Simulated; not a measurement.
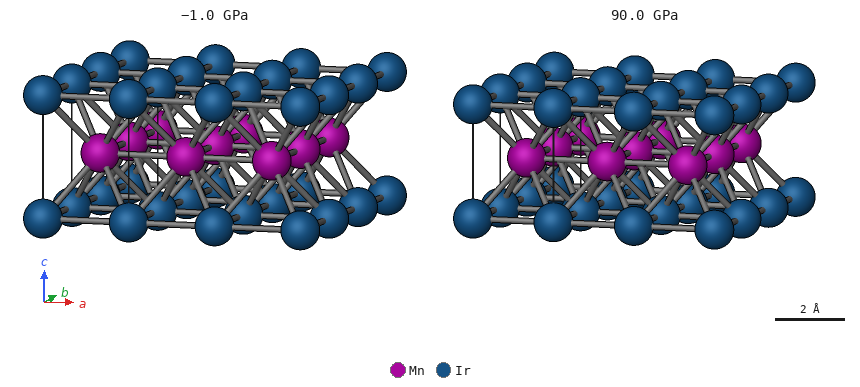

A crystal of MnIr (set up in P4/mmm), relaxed (cell and atoms) at several target pressures. The picture shows the first and the last member. Style: ball-and-stick. Shown: the cell of the calculation, repeated 3 × 3 × 1 with one cell outlined, slightly off an axis.

Computed with an electronic-structure code: DFT PBE, scalar-relativistic, plane waves, PAW. Set-up: plane-wave cutoff 420 eV; k-point mesh 16 × 16 × 12; occupations gaussian; smearing width 0.1 eV; collinear spin; cell and atoms relaxed; force threshold 0.008 eV/Å.

| pressure (GPa) | volume (Å³/atom) | a (Å) | c (Å) |
| --- | --- | --- | --- |
| −1.0 | 12.969 | 2.661 | 3.664 |
| 0.0 | 12.922 | 2.657 | 3.660 |
| 1.0 | 12.877 | 2.654 | 3.655 |
| 4.0 | 12.747 | 2.646 | 3.641 |
| 12.0 | 12.432 | 2.625 | 3.609 |
| 25.0 | 12.001 | 2.595 | 3.564 |
| 50.0 | ? | ? | ? |
| 90.0 | 10.560 | 2.496 | 3.391 |

**One row is withheld. What does the calculation give there?**

Murnaghan's form V = V₀(1 + B′P/B₀)^(−1/B′), with V₀ = 12.922 Å³ from the row at zero pressure, fits the other rows with B₀ = 289 GPa and B′ = 4.03 (largest miss 0.003 Å³). At 50.0 GPa it gives 12.922 × (1 + 4.03 × 50.0/289)^(−1/4.03) = 11.332 Å³ per atom. The calculation gives 11.340 Å³/atom (a = 2.548 Å, c = 3.494 Å). The estimate is 0.008 Å³/atom too low. From the first member to the last: Ir–Mn 2.626 → 2.447 Å, Ir–Ir 2.661 → 2.496 Å, Mn–Mn 2.661 → 2.496 Å.

The whole series:

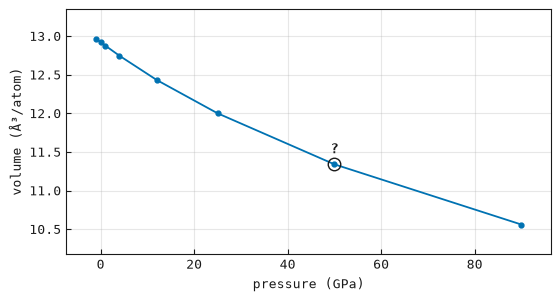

The cells carry a magnetic moment (1.3 to 0.0 μB per cell, summed over the sites, first to last member); only the order that this cell allows was tried.

Timing: 8 of the runs behind this (inputs of 2 atoms) took 52 to 86 s of wall time each (median 75 s), on one thread of Intel Xeon 6975P-C (Granite Rapids), where recorded. Among them: PBE cell relaxation, 52 s. Some hosts were shared, so the times are rough. The program was a development build.
